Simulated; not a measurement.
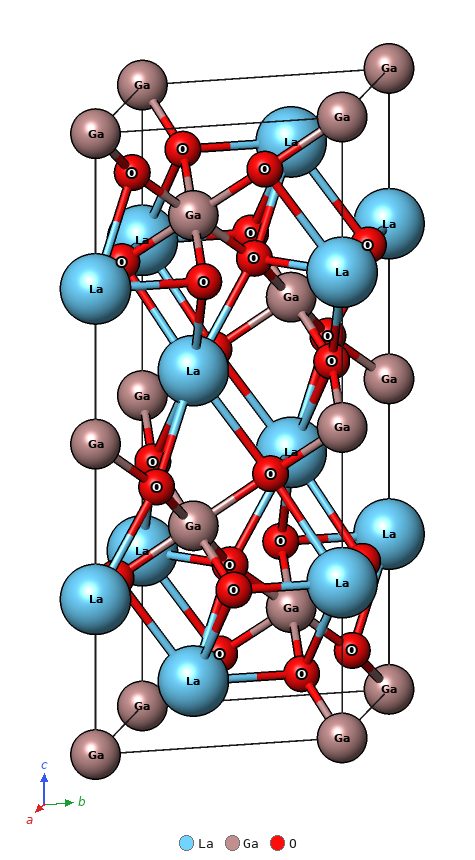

Crystal structure, ball-and-stick style, seen slightly off an axis. Thin lines show the conventional unit cell, with boundary atoms drawn in all their periodic places.

LaGaO3, space group R-3c (No. 167), a = 5.531 Å, b = 5.531 Å, c = 13.351 Å, α = 90.00°, β = 90.00°, γ = 120.00°. Provenance: a structure as deposited in the Crystallography Open Database. Earlier steps of the study, as a rule a relaxation of our own, may have changed the cell and positions, so they can lie some per cent off the listed ones. It was run through an electronic-structure code as a DFT input.

This one geometry was computed with an electronic-structure code (DFT, plane waves, PAW) at five levels of theory: r2SCAN, HSE06, PBE, PBE with spin-orbit coupling and PBE0. It was relaxed beforehand with r2SCAN.

**Which level gives the highest pressure at this volume, and what does that say about its equilibrium volume?**

Highest: PBE (5.0 GPa) and PBE with spin-orbit coupling (5.0 GPa), which points to the largest equilibrium volume. Lowest, with the smallest volume: HSE06 (-1.1 GPa) and PBE0 (-1.0 GPa). Levels within 0.5 GPa of each other can't be told apart.

**How does the band gap change with the level of theory?**

PBE with spin-orbit coupling: a gap of 3.71 eV, indirect; PBE: a gap of 3.71 eV, indirect; r2SCAN: a gap of 4.44 eV, indirect; HSE06: a gap of 5.47 eV, indirect; PBE0: a gap of 6.21 eV, indirect.

**Collect the results in a table.**

| level | cutoff (eV) | k-mesh of the run's cell | gap (eV) | pressure (GPa) |
| --- | --- | --- | --- | --- |
| r2SCAN | 500 | 6×6×6 | 4.44 | 0.0 |
| HSE06 | 420 | 4×4×4 | 5.47 | -1.1 |
| PBE | 420 | 6×6×6 | 3.71 | 5.0 |
| PBE with spin-orbit coupling | 420 | 6×6×6 | 3.71 | 5.0 |
| PBE0 | 420 | 4×4×4 | 6.21 | -1.0 |

Gaps are taken on the k-mesh, the band path or extra points of each run.

Cost: 5 timed runs behind this (inputs of 10 atoms) took 8.5 s to 1.7 min of wall time each (median 14 s), on 2 threads of AMD EPYC 7R13 (Zen 3), plus one NVIDIA H100 GPU for 3 of the runs. Of these: PBE band structure, 8.5 s on 2 threads; r2SCAN single point, 11 s on 2 threads; HSE06 single point, 70 s on one NVIDIA H100 GPU, with 2 threads; PBE0 single point, 1.7 min on one NVIDIA H100 GPU, with 2 threads. Each time covers all that its run computed. The hosts were shared, and the program was a development build.
